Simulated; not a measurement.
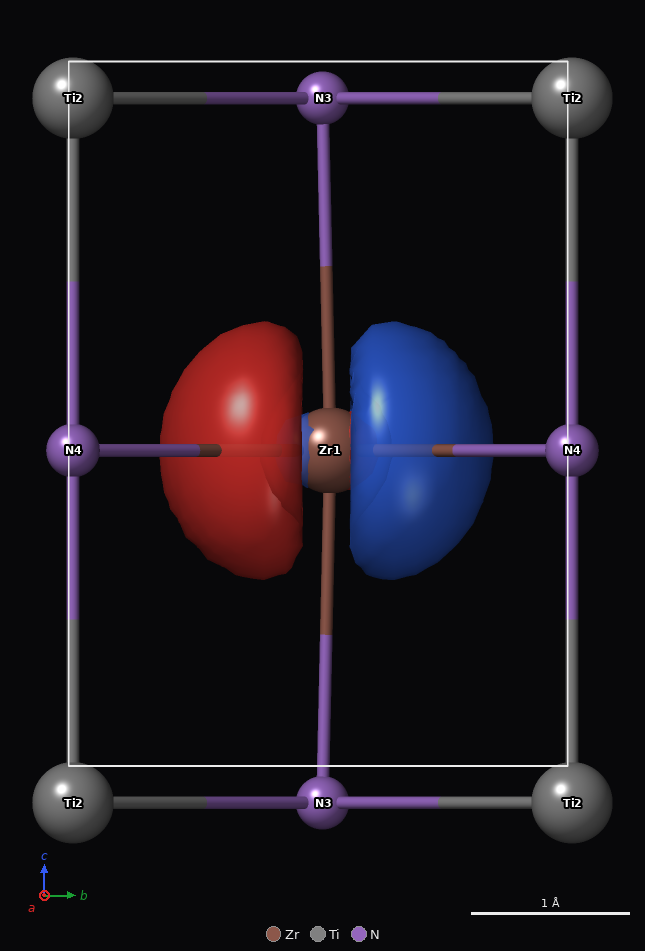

ZrTiN2: one atom of the 4-atom cell (and its periodic copies) was moved a little. Density after less density before, blue at +0.1 and red at −0.1 e/Å³, seen along the a axis; cell a = 3.16 Å, b = 3.16 Å, c = 4.46 Å, α = 90.00°, β = 90.00°, γ = 90.00°. The lobes lie largely inside the PAW sphere, where the density is a smoothed one.

Space group P4/mmm; the calculation finds a residual pressure of about −2 GPa at this fixed cell. The cell comes from a database of computed structures, not from a measurement.

The calculation used an electronic-structure code, DFT PBE, scalar-relativistic, plane waves, PAW.

### Find the displaced atom and its direction.

Zr1 moved towards the blue lobe, to the right in the picture. In the run the shift was 0.05 Å along [0 1 0] in the axes of the cell drawn.

### What restoring force does the calculation give for this move?

The force on it changes by 0.77 eV/Å along the move, against it: a stiffness of about 15 eV/Å² for this sublattice shift.

Timing: of two timed runs behind this (inputs of 4 atoms), the shorter took 32 s of wall time and the longer 48 s, on one thread of Arm Neoverse V1. The hosts were shared, and the program was a development build.
